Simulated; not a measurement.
## Electronic structure of TaN in real space

```
Ta N
1.0
     2.17900    0.00000    2.17900
     2.17900    0.00000   -2.17900
     0.00000    4.42337    0.00000
Ta N
2 2
Direct
  0.50000 0.50000 0.00000
  0.00000 0.00000 0.50000
  0.00000 0.00000 0.00000
  0.50000 0.50000 0.50000
```

Space group I4/mmm; changed on purpose from its base cell (strain +0.0150 x Voigt [0, 1, 0, 0, 0, 0], atoms carried along); computed pressure about 4 GPa in this cell.

Method: DFT r2SCAN, scalar-relativistic, plane waves, PAW.

In a PAW calculation such maps are meaningful between the atoms, not at the nuclei.

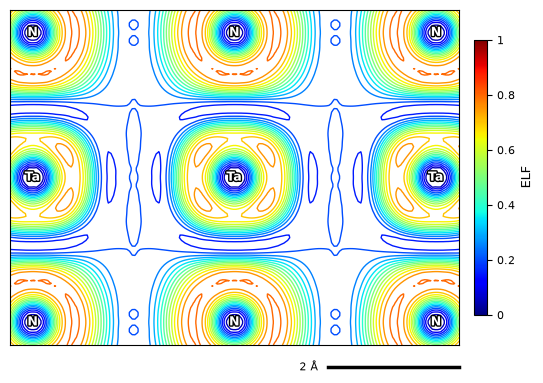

Figure 1. ELF on the (100) plane of the conventional cell.

Question: Describe what can be read from this map.

Answer: The plane passes through Ta and N nuclei.
Ta–Ta (3.08 Å): the ELF is about 0.20 at the midpoint; no shared electron pair shows on this line.
The features right at Ta lie inside the PAW spheres, where the map follows smoothed inner orbitals and isn't to be read closely.

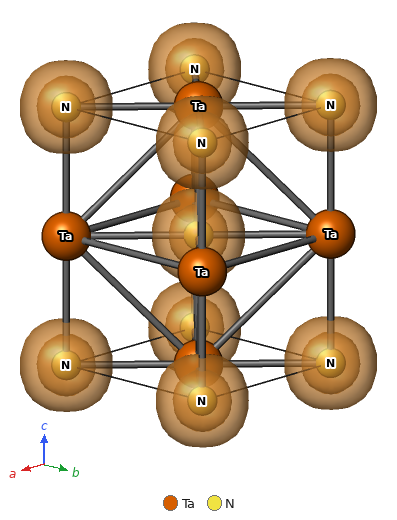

Figure 2. Isosurface of the ELF at 0.75 (orange), seen at an oblique angle. Core shells and regions of very low density are left out. Sticks mark near contacts.

Question: Identify the bonds, lone pairs and shells in this picture.

Answer: The surface consists of two regions wrapped around N (the valence shell of each), counted in one cell of 4 atoms. Regions shared between cells count once. Along the contacts the grid gives the following. Ta–N (2.18 Å): the ELF peaks at about 0.80 in the valence shell of N, 0.7 Å from its nucleus, and is about 0.15 at the midpoint; no shared electron pair shows on this line.

Question: Does the calculation make it a metal, or give it a gap?

Answer: It has no gap at the Fermi level in this calculation; for some compounds with open d or f shells that is a failure of the functional, or of the magnetic order tried, and not a property.

Cost: the r2SCAN single point behind this (2 atoms in its input) needed 52 s of wall time on one thread of Intel Xeon at 2.5 GHz (Skylake/Cascade Lake), with a peak memory of 0.53 GiB. Launch command: `dft run input.yaml --threads 1 --pin off --max-ram 2560MiB --backend cpu --events-out ev --progress --plain --runs-dir out`. The host was shared, and the program was a development build.
